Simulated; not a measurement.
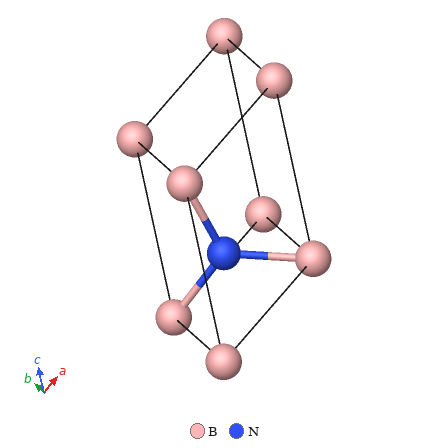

System: BN, space group R3m (No. 160). The picture shows the cell.

Starting cell:
```xyz
2
Lattice="1.2521 0.7229 3.4949 -1.2521 0.7229 3.4949 0.0000 -1.4458 3.4949" Properties=species:S:1:pos:R:3 pbc="T T T"
B     0.0000    0.0000   10.4808
N     0.0000    0.0000    3.4895
```

One of the inputs:
```
crystal:
  lattice:
    - [1.2520795491, 0.7228884647, 3.4949145914]
    - [-1.2520795491, 0.7228884647, 3.4949145914]
    - [0.0, -1.4457769294, 3.4949145914]
  atoms:
    - { symbol: B, position: [0.9996198853, 0.9996198853, 0.9996198853] }
    - { symbol: "N", position: [0.3328131147, 0.3328131147, 0.3328131147] }
basis:
  ecutwfc: 420
kpoints:
  mp_grid: { grid: [12, 12, 12] }
hamiltonian:
  xc: pbesol
scf:
  occupations: { method: fixed }
output:
  eigenvalues: true
phonons:
  method: dfpt
  dielectric: true
  rigid_motions: translations
  eigenvectors: true
```

Run as:
```bash
dft run input.yaml --threads 1 --pin off --max-ram 3072MiB --backend cpu --events-out ev --progress --plain --runs-dir out
```

Computed with an electronic-structure code: mode Grüneisen parameters, minus d ln(frequency) over d ln(volume), from cells at 0.98 and 1.02 times the rest volume with shape and atoms relaxed, modes matched by rank; plane waves with PAW datasets, Γ-centred k mesh. Level: PBEsol, no spin polarisation.

| setting | value |
| --- | --- |
| wave cutoff | 420 eV |
| k mesh | 12×12×12 |
| occupations | fixed |
| phonon method | linear response |
| q mesh | 1×1×1 |

Predict the mode Grüneisen parameters against frequency.

They run from −0.21 to 0.04; 1 of the 3 modes have negative values and soften under compression.

```tsv
at	frequency (cm⁻¹)	γ
(0 0 0)	756.2	-0.21
(0 0 0)	1362.8	0.04
(0 0 0)	1362.8	0.04
```

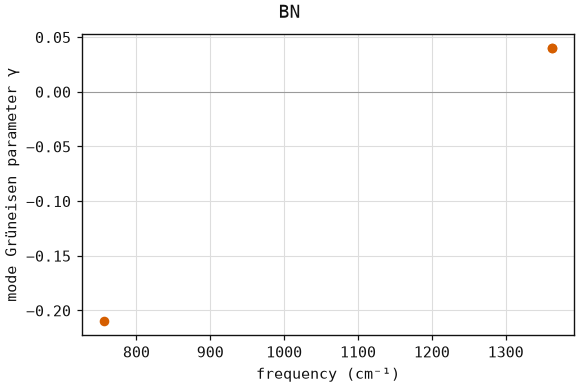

Wall-clock times: PBEsol cell relaxation (2 atoms), 9.2 s on one thread of AMD EPYC 9R45 (Zen 5); PBEsol fixed-volume relaxation (2 runs, 2 atoms), 27 to 28 s each on one thread of Arm Neoverse V1; PBEsol phonon run (3 runs), 63 to 64 s each on one thread of Arm Neoverse V1. The times give a sense of scale, and aren't a controlled comparison. The hosts were shared, so the times are rough. The program was a development build.
